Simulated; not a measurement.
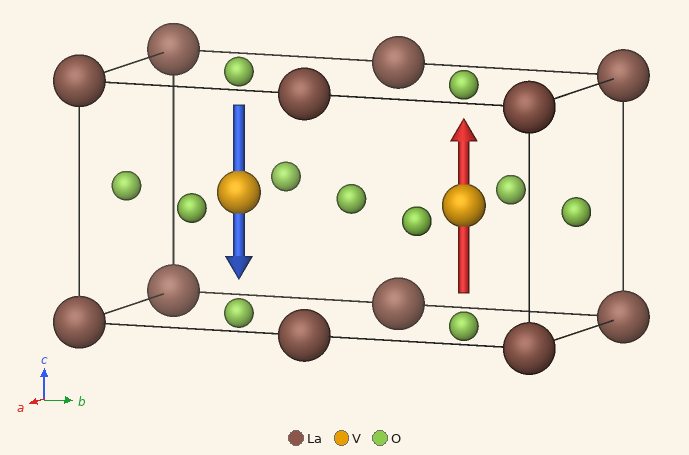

This spheres-only model is shown slightly off an axis. The lines enclose the simulation cell; boundary atoms appear with their images. Arrows are the site magnetic moments above 0.25 μB (those induced on non-metal atoms are left out); longer means larger, and red and blue are up and down (without spin-orbit coupling the axis itself is arbitrary).

This is the lowest state found for LaVO$_{3}$. Setup: DFT, PAW plane waves, r2SCAN; wavefunction cutoff 500 eV, a 6×3×6 sampling of the Brillouin zone, Gaussian smearing of 0.22 eV, collinear spins.

### Describe the spin arrangement.

Antiferromagnetic (within this cell). Site moments: 1 V +1.4 μB and 1 V −1.4 μB. The net spin moment of the whole cell is 0.0 μB.

The picture shows a structure as deposited in the Crystallography Open Database, scaled to 102.5 % of the listed volume; the geometry isn't optimised. An electronic-structure calculation with the program was run on it.

At this level of theory the cell isn't at rest (stretched, at -7 GPa), so its distances can differ from those at equilibrium, the more so the softer the solid, and its magnetic state may change on relaxation.

Run time: the run behind this (10 atoms in its input) took 2.4 min of wall time on 2 threads (processor not recorded). The program was a development build.
